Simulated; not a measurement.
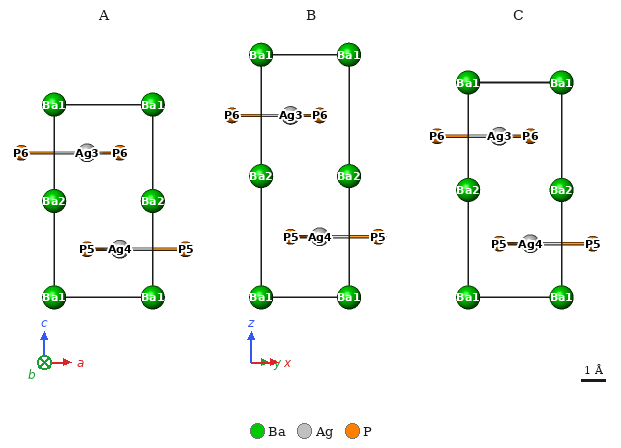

A scan of solid BaAgP (P6_3/mmc): the ratio of the cell's length along z to its lengths across, counted as 1 for the reference, is changed at fixed volume (a c/a path), with the atoms kept at their fractional coordinates. x, y and z are the Cartesian axes of the input. A ball-and-stick model of the cell of the calculation, repeated 1 × 2 × 1 with one cell outlined, seen along the b axis.

Level of theory: DFT PBE, scalar-relativistic, plane waves, PAW. (plane-wave cutoff 420 eV; k-point mesh 12 × 12 × 4; occupations gaussian; smearing width 0.03 eV; no spin polarisation). Energies (free energies at the smearing named) are counted from the relaxed crystal.

Q: Rank the frames from lowest to highest energy.

A: Lowest first: C (the relative ratio 1.00, 0.0 meV/atom), A (the relative ratio 0.85, 76.9 meV/atom), B (the relative ratio 1.20, 114.4 meV/atom). Over the whole scan: the lowest computed point lies at the relative ratio 1.00 (0.0 meV/atom). At the ends of the scan the energy is 76.9 meV/atom (0.85) and 114.4 meV/atom (1.20). The distortion keeps the space group P6_3/mmc. At the relative ratio 1.20 the cell of the drawing goes a 4.515 → 4.248 Å, b 4.515 → 4.248 Å, c 8.999 → 10.162 Å. The band gap on the mesh, 0.18 eV in the reference, closes at 1.05, 1.10, 1.20.

Timing: 7 of the runs behind this (PBE single point; inputs of 6 atoms) took 19 to 28 s of wall time each (median 20 s), on one thread of Arm Neoverse V2. Launch command: `dft run input.yaml --threads 1 --pin off --max-ram 2560MiB --backend cpu --events-out ev --progress --plain --runs-dir out`. The hosts were shared, and the program was a development build.
